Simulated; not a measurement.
## Single-point calculation of ZrSe2

The run: single-point calculation of ZrSe2 (slab, 6 atoms in the cell). Method and program: DFT PBE+D3(BJ), scalar-relativistic, plane waves, PAW, PAW set soft_1, no spin polarisation.

The structure derives from an entry of the Crystallography Open Database.

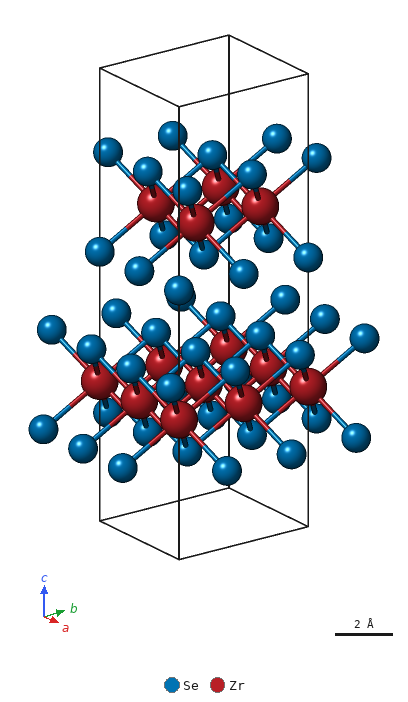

Figure 1. The structure as given in the input (ball-and-stick view of the 2 × 2 repeat of the cell, with the vacuum cut short, seen slightly off an axis; bonded neighbours outside the cell are drawn too).

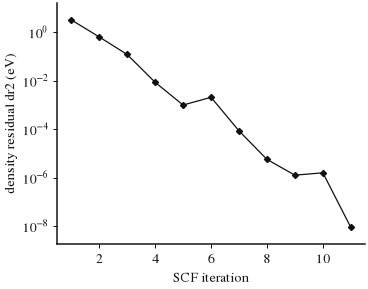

Figure 2. Convergence of the self-consistent field: density residual dr2 against the SCF iteration. The residual comes down, with one marked jump up, by a factor of about 2, at step 6.

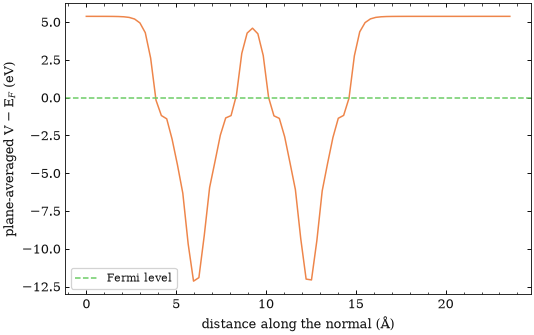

Figure 3. Plane average of the electrostatic potential energy of an electron across the cell, from the Fermi level. The vacuum level lies 5.37 eV above the Fermi level.

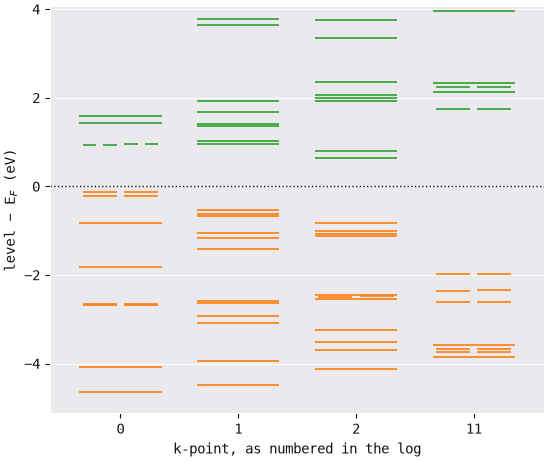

Figure 4. Kohn–Sham levels near the Fermi level (dotted) at the few k-points that the log prints; levels within 0.02 eV of each other stand side by side. Among these points the highest filled and lowest empty levels are 0.77 eV apart; the gap on the full mesh, 0.26 eV, has an edge at a point that isn't printed.

The input and output of the run follow.

The input:
```yaml
crystal:
  lattice:
    - [3.7546299698, 0.0, 0.0]
    - [-1.8773149849, 3.2516049357, 0.0]
    - [0.0, 0.0, 23.87521608]
  atoms:
    - { symbol: Se, position: [0.6666666667, 0.3333333333, 0.1884799696] }
    - { symbol: Zr, position: [0.0, 0.0, 0.2552355547] }
    - { symbol: Se, position: [0.3333333333, 0.6666666667, 0.3219911399] }
    - { symbol: Se, position: [1.0, 1.0, 0.452251741] }
    - { symbol: Zr, position: [0.3333333333, 0.6666666667, 0.5190073262] }
    - { symbol: Se, position: [0.6666666667, 1.3333333333, 0.5857629113] }
basis:
  ecutwfc: 420
kpoints:
  mp_grid: { grid: [9, 9, 1] }
hamiltonian:
  xc: pbe
  pseudopotentials: { kind: paw, paw: { folder: soft_1 } }
  dispersion: d3bj
scf:
  occupations: { method: gaussian, width: 0.05 }
output:
  forces: true
  eigenvalues: true
efield:
  axis: 3
  dipole_correction: true
  ramp_width: 0.04
```

Command:
```bash
dft run input.yaml --threads 2 --pin off --max-ram 6144MiB --backend cpu --events-out ev --progress --plain --runs-dir out
```

Output:
```
Engine: dft, aarch64-unknown-linux-gnu
Pseudopotentials: kind: paw
Pseudopotential: Se, paw, valence charge 16, recommended cutoff 420 eV (normal), [file]
Pseudopotential: Zr, paw, valence charge 12, recommended cutoff 420 eV (normal), [file]
Functional definition: PBE
  parameter kappa = 0.804
  parameter beta = 0.06672455060314922
  exchange = pbe_x(kappa = kappa, mu = beta*pi^2/3)
  correlation = pbe_c(beta = beta)
Crystal: 6 atoms, lattice volume = 291.482 Å³
Basis set: ecut = 420 eV, 5719 PW (Γ), exchange–correlation on 54×54×320 points (8 copies of the dense FFT grid, shifted against one another)
Bands: 53, of which v1, the nominal top of the filled ones, is band 44 counted from 1 (43 counted from 0)
Symmetry: 6 space group operations
k-points: 12 of 81 (time reversal used)
Non-local potential: Se, projectors of the file, l = 0: 2, l = 1: 2, l = 2: 3, l = 3: 1
Non-local potential: Zr, projectors of the file, l = 0: 3, l = 1: 2, l = 2: 2, l = 3: 1
PAW form: soft (Blöchl's): semilocal exchange-correlation on the pseudo side does not see the compensation charge
PAW one-centre angular grid: Se, 590 points (default); XC on 64 Gauss nodes
PAW one-centre angular grid: Zr, 590 points (default); XC on 64 Gauss nodes
Initial density: superposition of atomic densities (neutral atoms: chi_scale 0, normalization atom)
Initial wavefunctions: pseudopotential atomic-orbital guess
Functional: x = pbe(κ = 0.804, μ = 0.2195149727645171), c = pbe(β = 0.06672455060314922)
SCF iter   1: F=—  HF=-30255.021201 eV  |F-HF|=—  |Δ(HF+E_count)|=         —  Δρ=2.73e-2  dr2=3.30e0  ethr=3.10e-3  p=0.000 e·Å  D=2.66e-6 V/Å  ΔV_dip=-0.00 eV  dr2_dipole=1.21e-8  V_vac-E_F(+/−)=6.59/6.59 eV  ⟨swp⟩=7.6  Hψ=2436  notcnv=0
efield: sawtooth ramp at fractional position 0.8671 (placed from the atoms, in the widest stretch of the axis that holds none; the zero of the levels goes with the place), width 0.0400; the density the first Hamiltonian is built on has a dipole p = 0.000 e·Å; the dipole correction subtracts the counter field D = 2.66e-6 V/Å, which shifts the + side's vacuum level by -0.00 eV against the − side's; the planar-averaged density in the ramp window peaks in size at 1.0e-5 e/Å³
preconditioner: auto → Resta (q_TF=auto, 2.235 Å⁻¹)  ε∞=3.3  [insulator: Δε(μ)=0.834 eV  Ē_g=8.177 eV  σ=0.050 eV  W_gap=1.00  n_scr=70 (ndim 8)  ℏωp=12.3 eV  f_vac=0.470  D(μ)=0.00/eV (n_scr^D=0)  ε∞_Penn≈3.3  vacuum switching on, ρ_ref=4.8e-3 e/Å³]
SCF iter   2: F=—  HF=-30254.218338 eV  |F-HF|=—  |Δ(HF+E_count)|=   8.03e-1  Δρ=1.21e-2  dr2=6.53e-1  ethr=3.10e-3  p=0.000 e·Å  D=1.53e-5 V/Å  ΔV_dip=-0.00 eV  dr2_dipole=2.56e-9  V_vac-E_F(+/−)=6.21/6.21 eV  ⟨swp⟩=3.0  Hψ=1028  notcnv=0  defer=34
SCF iter   3: F=—  HF=-30254.120138 eV  |F-HF|=—  |Δ(HF+E_count)|=   9.82e-2  Δρ=6.17e-3  dr2=1.23e-1  ethr=7.42e-4  p=0.000 e·Å  D=2.92e-5 V/Å  ΔV_dip=-0.00 eV  dr2_dipole=2.46e-8  V_vac-E_F(+/−)=5.72/5.72 eV  ⟨swp⟩=2.1  Hψ=845  notcnv=0  defer=34
SCF iter   4: F=—  HF=-30254.112048 eV  |F-HF|=—  |Δ(HF+E_count)|=   8.09e-3  Δρ=1.68e-3  dr2=8.78e-3  ethr=1.40e-4  p=-0.000 e·Å  D=-6.52e-6 V/Å  ΔV_dip=0.00 eV  dr2_dipole=2.74e-8  V_vac-E_F(+/−)=5.51/5.51 eV  ⟨swp⟩=2.3  Hψ=877  notcnv=0  defer=34
SCF iter   5: F=—  HF=-30254.114617 eV  |F-HF|=—  |Δ(HF+E_count)|=   2.57e-3  Δρ=3.76e-4  dr2=1.01e-3  ethr=9.97e-6  p=0.000 e·Å  D=6.07e-5 V/Å  ΔV_dip=-0.00 eV  dr2_dipole=4.16e-7  V_vac-E_F(+/−)=5.41/5.41 eV  ⟨swp⟩=2.0  Hψ=779  notcnv=0  defer=34
SCF iter   6: F=—  HF=-30254.114969 eV  |F-HF|=—  |Δ(HF+E_count)|=   3.51e-4  Δρ=2.65e-4  dr2=2.10e-3  ethr=1.15e-6  p=-0.000 e·Å  D=-1.36e-4 V/Å  ΔV_dip=0.00 eV  dr2_dipole=2.24e-6  V_vac-E_F(+/−)=5.37/5.37 eV  ⟨swp⟩=3.1  Hψ=1226  notcnv=0  defer=34
SCF iter   7: F=—  HF=-30254.114806 eV  |F-HF|=—  |Δ(HF+E_count)|=   1.63e-4  Δρ=9.86e-5  dr2=8.67e-5  ethr=1.15e-6  p=0.000 e·Å  D=6.92e-6 V/Å  ΔV_dip=-0.00 eV  dr2_dipole=2.63e-9  V_vac-E_F(+/−)=5.38/5.38 eV  ⟨swp⟩=2.0  Hψ=729  notcnv=0  defer=34
SCF iter   8: F=—  HF=-30254.114866 eV  |F-HF|=—  |Δ(HF+E_count)|=   6.02e-5  Δρ=3.06e-5  dr2=5.77e-6  ethr=9.85e-8  p=-0.000 e·Å  D=-1.83e-5 V/Å  ΔV_dip=0.00 eV  dr2_dipole=4.73e-8  V_vac-E_F(+/−)=5.37/5.37 eV  ⟨swp⟩=2.0  Hψ=766  notcnv=0  defer=34
SCF iter   9: F=—  HF=-30254.114868 eV  |F-HF|=—  |Δ(HF+E_count)|=   1.60e-6  Δρ=1.41e-5  dr2=1.29e-6  ethr=6.55e-9  p=0.000 e·Å  D=4.36e-5 V/Å  ΔV_dip=-0.00 eV  dr2_dipole=2.10e-7  V_vac-E_F(+/−)=5.37/5.37 eV  ⟨swp⟩=2.9  Hψ=1311  notcnv=0  defer=34
SCF iter  10: F=—  HF=-30254.114868 eV  |F-HF|=—  |Δ(HF+E_count)|=   3.37e-7  Δρ=8.36e-6  dr2=1.61e-6  ethr=1.47e-9  p=-0.000 e·Å  D=-9.14e-5 V/Å  ΔV_dip=0.00 eV  dr2_dipole=1.00e-6  V_vac-E_F(+/−)=5.37/5.37 eV  ⟨swp⟩=2.0  Hψ=747  notcnv=0  defer=34
SCF iter  11: F=-30254.114868 eV  HF=-30254.114868 eV  |F-HF|=1.82e-8  |Δ(HF+E_count)|=   2.00e-7  Δρ=1.39e-6  dr2=9.01e-9  ethr=1.14e-10  p=-0.000 e·Å  D=-1.43e-6 V/Å  ΔV_dip=0.00 eV  dr2_dipole=9.74e-10  V_vac-E_F(+/−)=5.37/5.37 eV  ⟨swp⟩=12.0  Hψ=3147  notcnv=0
SCF 1 converged in 11 iterations: F = -30254.114868 eV  dr2 = 9.01e-9
  greatest PAW one-centre occupation: 1.000 electrons in one spin orbital (limit 2), on the Se atom at site 2 (counted from 0), in its partial waves of l = 2
SCF converged after 11 iterations
Free energy (F): -30254.114868 eV
Harris-Foulkes:  -30254.114868 eV  (|F-HF|=1.82e-8)
Internal energy: -30254.114865 eV  (E = F + TS)
E sigma→0 (E₀):  -30254.114866 eV
Entropy (-TS):   -0.000003 eV (-0.000 meV/atom)
Fermi energy:    2.030393 eV
Dipole field:    D = 0.000033 V/Å  (p = 0.000054 e·Å, saw-weighted, corrected)
Work function:   Φ+ = 5.3726 eV   Φ− = 5.3734 eV
Levels:          The Fermi level and band energies are counted from a zero that moves with the ramp; work functions are not
--- Per-component energies (eV) ---
  E_band       = -2394.657477
  E_kinetic    = 1074.879654
  E_local      = -69282.052991  (includes V_loc(G=0)·N_el)
  E_nonlocal   = -1272.340122
  E_hartree    = 34376.874756
  E_xc         = -651.931207
  E_vxc        = -729.672450  (∫ρ·V_xc dr)
  E_paw        = -14446.595899  (= ΣΔE_a)
  E_vpaw       = -939.219277  (= ΣTr[D̂ρ^β])
  E_aug_tail   = -0.001563  (compensation charges beyond the density's cutoff)
  E_efield     = 0.000000  (sawtooth field / dipole correction)
  E_vefield    = 0.000000  (∫n·V_field dr)
  E_ewald      = 19949.010807
  E_disp       = -1.958303  (pairwise vdW)
  E_smearing   = -0.000003  (= −TS)
  E_closure    = 0.000000  (closes the sum)
  Σ components = -30254.114868   (vs F -30254.114868, Δ=0.00e0)
--- Forces (eV/Å), atoms counted from 1 ---
  atom   1  Se     0.00000000    -0.00000000     0.01147768
  atom   2  Zr     0.00000000     0.00000000     0.02700012
  atom   3  Se     0.00000000     0.00000000    -0.01486427
  atom   4  Se     0.00000000    -0.00000000     0.01483836
  atom   5  Zr     0.00000000    -0.00000000    -0.02697160
  atom   6  Se     0.00000000     0.00000000    -0.01150520
  max |Σ_I F_I| component: 2.49e-5 eV/Å
--- Band table (eV; the first three rows and the last of 12) ---
  k-point 0: bands = ["-47.5623", "-47.5623", "-45.0166", "-45.0166", "-45.0165", "-45.0165", "-45.0114", "-45.0113", "-45.0085", "-45.0085", "-45.0084", "-45.0084", "-44.9899", "-44.9899", "-44.9898", "-44.9898", "-44.9832", "-44.9832", "-44.9831", "-44.9831", "-44.9828", "-44.9827", "-25.6087", "-25.6085", "-25.4923", "-25.4923", "-25.4922", "-25.4922", "-11.2580", "-11.1163", "-10.3811", "-10.2022", "-2.6126", "-2.0471", "-0.6514", "-0.6514", "-0.6218", "-0.6218", "0.1997", "1.1951", "1.8168", "1.8168", "1.9058", "1.9058", "2.9724", "2.9724", "2.9831", "2.9831", "3.4557", "3.6208", "6.2964", "6.2964", "6.3749"]
  k-point 1: bands = ["-47.5610", "-47.5610", "-45.0166", "-45.0165", "-45.0164", "-45.0164", "-45.0114", "-45.0113", "-45.0085", "-45.0085", "-45.0084", "-45.0083", "-44.9899", "-44.9898", "-44.9898", "-44.9897", "-44.9832", "-44.9831", "-44.9831", "-44.9831", "-44.9827", "-44.9827", "-25.6030", "-25.6029", "-25.5162", "-25.5161", "-25.4974", "-25.4974", "-11.1467", "-11.0070", "-10.3675", "-10.2009", "-2.4563", "-1.9112", "-1.0654", "-0.9008", "-0.5986", "-0.5607", "0.6205", "0.8574", "0.9878", "1.3690", "1.4111", "1.5029", "2.9917", "3.0520", "3.4003", "3.4417", "3.6976", "3.9616", "5.6833", "5.8126", "6.1914"]
  k-point 2: bands = ["-47.5576", "-47.5576", "-45.0166", "-45.0164", "-45.0161", "-45.0160", "-45.0112", "-45.0112", "-45.0085", "-45.0084", "-45.0083", "-45.0081", "-44.9898", "-44.9897", "-44.9894", "-44.9893", "-44.9832", "-44.9831", "-44.9830", "-44.9829", "-44.9826", "-44.9825", "-25.5897", "-25.5896", "-25.5749", "-25.5749", "-25.5103", "-25.5103", "-10.8542", "-10.7226", "-10.3257", "-10.1933", "-2.0866", "-1.6748", "-1.4919", "-1.2146", "-0.5152", "-0.4625", "-0.4567", "-0.4280", "0.9186", "0.9550", "1.0208", "1.2126", "2.6772", "2.8241", "3.9619", "4.0231", "4.0951", "4.3884", "5.3714", "5.7908", "6.1480"]
  k-point 11: bands = ["-47.5495", "-47.5494", "-45.0167", "-45.0165", "-45.0152", "-45.0152", "-45.0109", "-45.0109", "-45.0082", "-45.0081", "-45.0081", "-45.0081", "-44.9898", "-44.9897", "-44.9882", "-44.9882", "-44.9830", "-44.9829", "-44.9829", "-44.9829", "-44.9823", "-44.9823", "-25.6296", "-25.6296", "-25.6296", "-25.6295", "-25.5537", "-25.5537", "-10.1128", "-10.1127", "-10.0750", "-10.0749", "-1.8291", "-1.7106", "-1.7105", "-1.6325", "-1.6325", "-1.5409", "-0.5776", "-0.5776", "-0.3320", "-0.3162", "0.0520", "0.0521", "3.7755", "3.7755", "4.1663", "4.2829", "4.2830", "4.3659", "5.9813", "6.2884", "6.2884"]
```

Key numbers:

```tsv
quantity	value
outcome	converged
electrons treated	88
free energy	−30254.1149 eV
work function, top face	5.37 eV
work function, bottom face	5.37 eV
Fermi energy	2.030 eV
gap on the k-point mesh	0.26 eV
work function (upper face)	5.37 eV
largest force (length of the vector)	0.027 eV/Å
hardware	2 threads of Arm Neoverse V1, 24 GiB of memory available, shared host
wall time	9.7 s (CPU time 19 s)
peak memory	0.54 GiB
```
